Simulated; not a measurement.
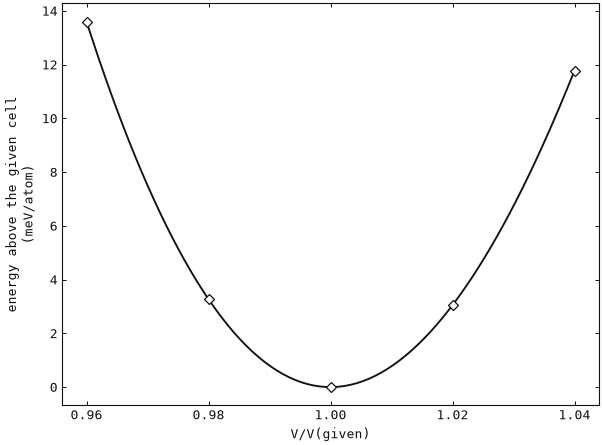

The figure shows the energy above the given cell against V/V(given).

How it was computed, with an electronic-structure code: plane-wave density functional theory, PAW datasets, Gaussian smearing 0.05 eV: equation of state, the given zero-pressure cell scaled in volume with shape and atoms relaxed (as far as symmetry leaves them free). Level: r2SCAN with D4, no spin polarisation. The state reached is without moments.

Q: For which of these solids was it computed?
A. LaAlGe, I4_1md (No. 109), 23.3 Å³/atom
B. ZrS, Fm-3m (No. 225), 17.7 Å³/atom
C. PtS₂, P-3m1 (No. 164), 18.9 Å³/atom

A: B, ZrS: energy above the given cell from 0.00 meV/atom to 13.60 meV/atom. The others give: PtS₂, energy above the given cell from 0.00 meV/atom to 2.45 meV/atom; LaAlGe, energy above the given cell from 0.00 meV/atom to 9.93 meV/atom.

For LaAlGe, limits of the calculation: no spin-orbit coupling, which matters for these elements.

For PtS₂, limits of the calculation: no spin-orbit coupling, which matters for these elements.

Timing: 15 of the runs behind this (inputs of 2 to 6 atoms) took 0.93 to 40 s of wall time each (median 13 s), on 4 to 8 threads of various Arm Neoverse processors. The hosts were shared, so the times are rough. The program was a development build.
